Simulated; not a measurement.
Input

```
crystal:
  lattice:
    - [0.0, 3.387, 3.387]
    - [3.387, 0.0, 3.387]
    - [3.387, 3.387, 0.0]
  atoms:
    - { symbol: Nb, position: [0.5, 0.5, 0.5] }
    - { symbol: Nb, position: [0.75, 0.75, 0.75] }
    - { symbol: Co, position: [0.125, 0.125, 0.125], spin: 0.45 }
    - { symbol: Co, position: [0.625, 0.125, 0.125], spin: 0.45 }
    - { symbol: Co, position: [0.125, 0.125, 0.625], spin: 0.45 }
    - { symbol: Co, position: [0.125, 0.625, 0.125], spin: 0.45 }
basis:
  ecutwfc: 420
kpoints:
  mp_grid: { grid: [10, 10, 10] }
hamiltonian:
  xc: pbe
scf:
  occupations: { method: gaussian, width: 0.1 }
output:
  forces: true
  stress: true
  eigenvalues: true
  populations: true
  write_density: true
  write_potential: true
  elf: true
  volumetric_format: npy
magnetization:
  spin_polarized: true
```

Run with:

```sh
dft run input.yaml --threads 1 --pin off --max-ram 2560MiB --backend cpu --events-out ev --progress --plain --runs-dir out
```

Below, planes, directions and counts refer to the conventional cell (a = 6.77 Å, b = 6.77 Å, c = 6.77 Å, α = 90.00°, β = 90.00°, γ = 90.00°).

Space group Fd-3m; computed pressure about −4 GPa in this cell; spin-polarised.

Level of theory: DFT PBE, scalar-relativistic, plane waves, PAW.

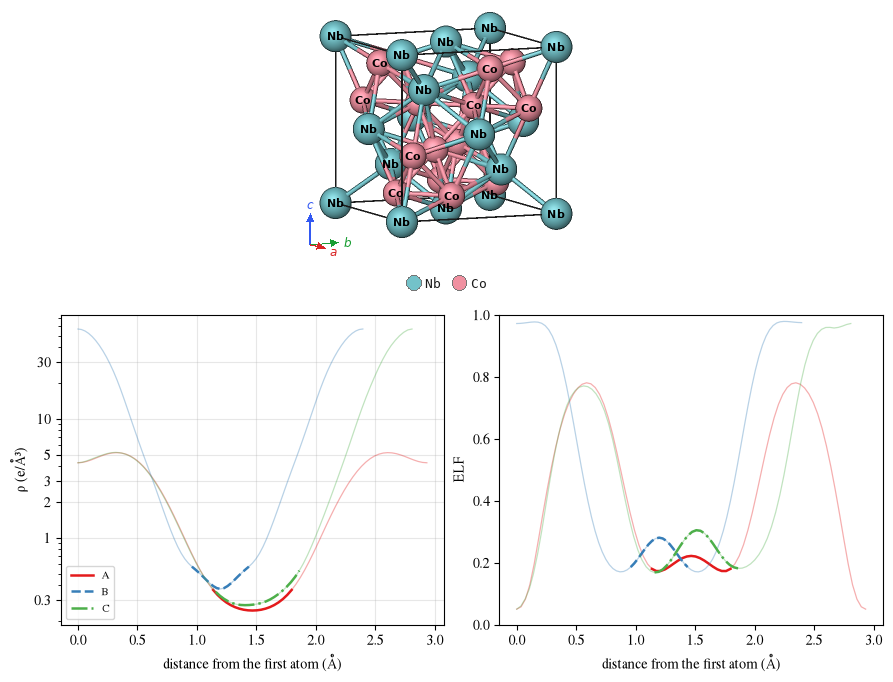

NbCo2. Valence charge density (pseudo) and electron localisation function along straight lines between neighbouring atoms. Thin, pale parts lie inside the atomic spheres. The structure is drawn too.

Core electrons are frozen (PAW), and the valence fields are smoothed inside the atomic spheres.

Which curve belongs to which contact (Co–Co, Nb–Co and Nb–Nb)? The first atom named is at distance zero.

Curve A: Nb–Nb (2.93 Å): ρ is about 0.24 e/Å³ halfway; the ELF is about 0.20 at the midpoint (no shared electron pair shows on this line). Curve B: Co–Co (2.39 Å): ρ at the midpoint is about 0.37 e/Å³; the ELF is about 0.30 at the midpoint; no shared electron pair shows on this line. Curve C: Nb–Co (2.81 Å): ρ at the midpoint is about 0.27 e/Å³; the ELF is about 0.25 at the midpoint: no shared electron pair shows on this line.

Run time: a run of the PBE single point behind this (6 atoms in its input) took 48 s on one thread of Arm Neoverse V2, with a peak memory of 0.6 GiB. The host was shared, and the program was a development build.
